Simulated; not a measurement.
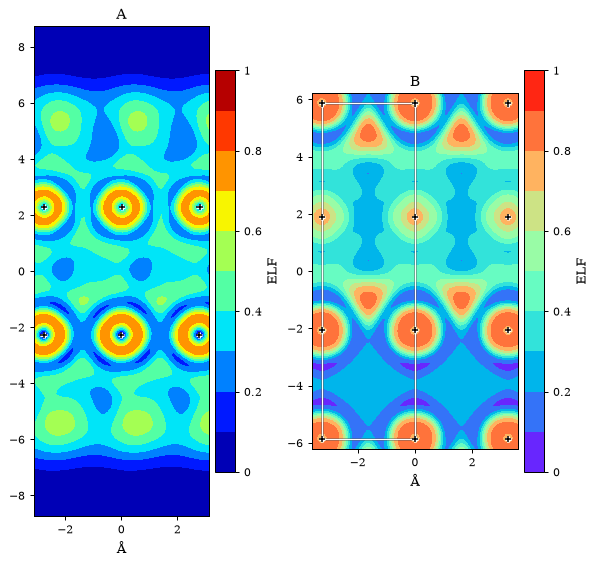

The electron localisation function of 2 systems, each on a plane through atoms (crosses mark nuclei in the plane).

All numbers below come from an electronic-structure code, DFT PBE, spin-orbit coupling, plane waves, PAW.

System 1: NbRe (slab), the (010) plane of the calculation cell, a cut from vacuum to vacuum. 

```yaml
crystal:
  lattice:
    - [2.77359, 0.00000, 0.00000]
    - [-0.94410, 5.21051, 0.00000]
    - [0.00000, 0.00000, 24.03111]
  atoms:
    - { symbol: Nb, position: [0.26214, 0.75577, 0.31138] }
    - { symbol: Re, position: [0.75595, 0.25020, 0.31862] }
    - { symbol: Nb, position: [0.51805, 0.50472, 0.40575] }
    - { symbol: Re, position: [0.00932, 0.99936, 0.40514] }
    - { symbol: Nb, position: [0.76535, 0.24844, 0.50000] }
    - { symbol: Re, position: [0.26535, 0.74844, 0.50000] }
    - { symbol: Nb, position: [0.01265, 0.99217, 0.59425] }
    - { symbol: Re, position: [0.52138, 0.49752, 0.59486] }
    - { symbol: Nb, position: [0.26856, 0.74112, 0.68862] }
    - { symbol: Re, position: [0.77475, 0.24668, 0.68138] }
```

System 2: Hf2Au, the (100) plane of the conventional cell. Space group I4/mmm.

Which map belongs to which system?

Panel A is system 1, NbRe: the plane holds Nb and Re. Nb–Nb (2.77 Å): the ELF is about 0.25 at the midpoint; no localised pair shows between them. Panel B is system 2, Hf2Au: the plane holds Hf and Au. Au–Au (3.25 Å): the ELF is about 0.20 at the midpoint; no shared electron pair shows on this line.

Of two timed runs behind this (PBE single point with spin-orbit coupling; inputs of 3 to 10 atoms), the shorter took 3.5 min of wall time and the longer 17 min, on 2 to 4 threads of Arm Neoverse V1 or Arm Neoverse V2. Launch command of the longer: `dft run input.yaml --threads 4 --pin off --max-ram 10240MiB --backend cpu --events-out ev --progress --plain --runs-dir out`. The hosts were shared, and the program was a development build.
